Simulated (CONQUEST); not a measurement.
# GaP: 7 runs along one coordinate

System: GaP (F-43m, 4 atoms in the cell).
Method: Kohn-Sham DFT of a periodic cell, PBE, PseudoDojo NC PBE, no spin polarisation (CONQUEST 1.3).

The 7 runs differ only in the geometry, by an even scaling of the cell at fixed fractional positions. The structure derives from an entry of the Crystallography Open Database.

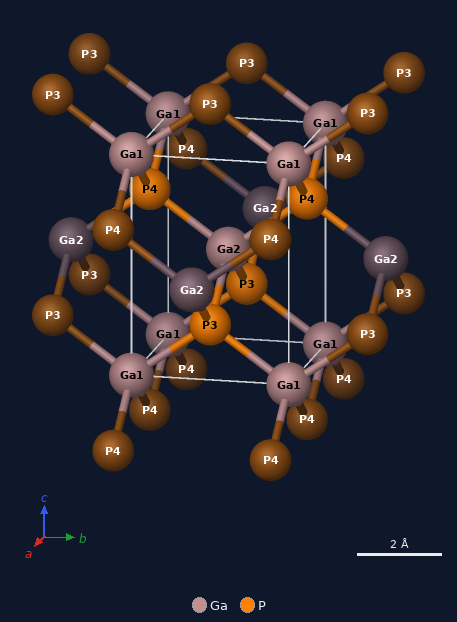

Figure 1. The structure of run 4 (ball-and-stick view of the cell of the calculation, seen slightly off an axis; neighbours outside the cell are drawn fainter; atoms are numbered from 1 in the order of the input).

**Input of run 4**
```
IO.Title GaP
IO.Coordinates coords.dat
IO.FractionalAtomicCoords T
IO.Iprint 2
IO.Iprint_init 1
General.NumberOfSpecies 2
General.PseudopotentialType hamann
AtomMove.TypeOfRun static
AtomMove.FullStress T
Grid.PointsAlongX 36
Grid.PointsAlongY 36
Grid.PointsAlongZ 60
DM.SolutionMethod diagon
Diag.MPMesh T
Diag.GammaCentred T
Diag.MPMeshX 7
Diag.MPMeshY 7
Diag.MPMeshZ 5
Diag.kT 0.00183747
minE.SCTolerance 1e-6
SC.MaxIters 100
IO.AtomChargeOutput T
%block ChemicalSpeciesLabel
1 69.720 Ga
2 30.970 P
%endblock
```

Command:
```bash
Conquest
```

Lattice vectors (Å) and fractional positions of run 4:
```
   3.854086    0.000000    0.000000
   0.000000    3.854086    0.000000
   0.000000    0.000000    5.450500
Ga  0.000000  0.000000  0.000000
Ga  0.500000  0.500000  0.500000
P   0.000000  0.500000  0.250000
P   0.500000  0.000000  0.750000
```

Run 5 has the same physical settings and fractional positions; its lattice vectors (Å) are:
```
   3.879610    0.000000    0.000000
   0.000000    3.879610    0.000000
   0.000000    0.000000    5.486597
```

**Results, with one run withheld**

```csv
run,volume per atom (Å³),"free energy per atom, from the lowest run given (meV)",pressure (GPa),gap on the mesh (eV)
1,19.026,57.72,9.86,1.43
2,19.431,35.81,7.55,1.47
3,19.836,19.44,5.46,1.51
4,20.240,8.28,3.42,1.54
5,20.645,?,?,?
6,21.050,0.00,0.19,1.55
7,21.455,1.39,−1.30,1.39
```

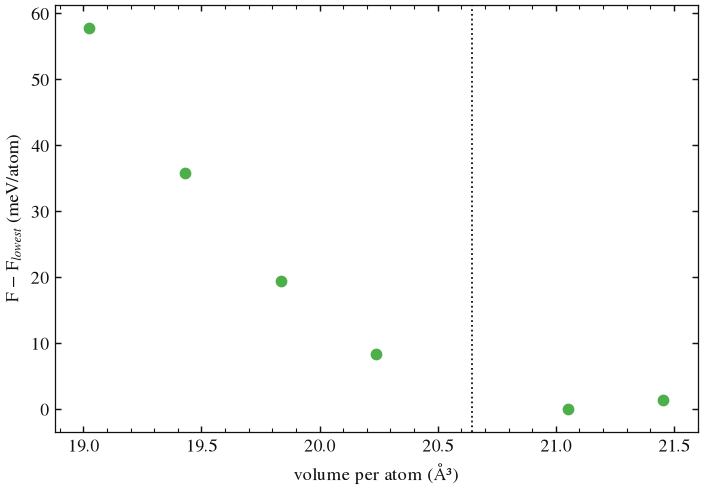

Figure 2. Free energy per atom of the runs given; the dotted line marks run 5.

Fit the runs given and predict run 5.

A cubic polynomial in V^(−2/3) (the Birch–Murnaghan form), fitted to the 6 runs given, misses them by at most 0.14 meV per atom. With x = V^(−2/3) − 0.13508 Å⁻², it reads F = 10.633 + 5396.8 x + 6.8156e+05 x² + 1.4893e+06 x³ (meV per atom). At run 5 it gives 2.04 meV per atom, and the run itself gives 2.14. The slope of the fit gives a pressure −dF/dV of 1.66 GPa there, and the run prints 1.57 GPa. The two needn't agree exactly: the fit is approximate, and the printed stress carries an error of its own. The fit has its minimum at 21.074 Å³ per atom, where V d²F/dV² gives 77 GPa: the bulk modulus at this level, since symmetry fixes the shape and the positions. The gap on the mesh lies between 1.39 eV (run 7) and 1.58 eV (run 5); run 5 has 1.58 eV. These are gaps of this functional on this mesh, which can miss the band edges; they aren't the measured gap.

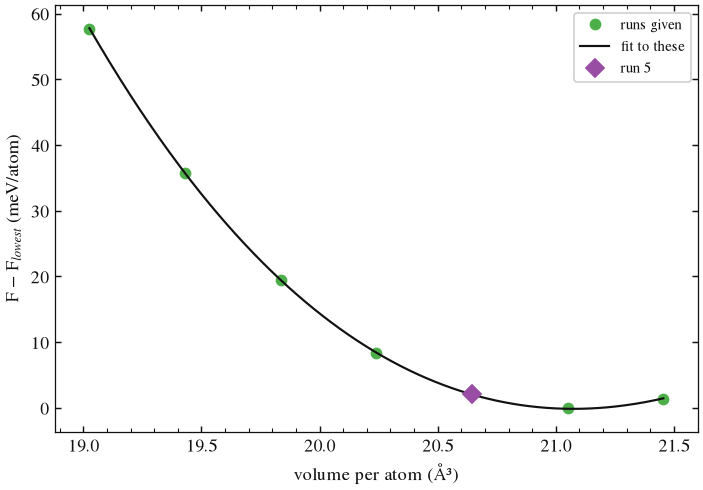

Figure 3. The fit and the withheld run.

**Some lines of the output (run 5)**
```
[...]
    Job title: GaP
      Using Fermi-Dirac smearing
          DFT Total Energy                 :      -166.799182509901783 Ha
          DFT Total Energy                 :      -166.824364924180742 Ha
          DFT Total Energy                 :      -166.824636696298882 Ha
          DFT Total Energy                 :      -166.824656671106879 Ha
          DFT Total Energy                 :      -166.824657314924707 Ha
          DFT Total Energy                 :      -166.824657329444364 Ha
      |* DFT total energy        =      -166.824657329444364 Ha
    force: Average pressure:      1.57491899 GPa
```

Notes: With a small basis of atomic orbitals these values can differ much from converged plane-wave results.

Timing: 7 timed runs behind this (PBE equation of state) needed 46 to 56 s of wall time each (median 53 s), on one thread of Intel Xeon 6975P-C (Granite Rapids). The hosts were shared, so the times are rough.
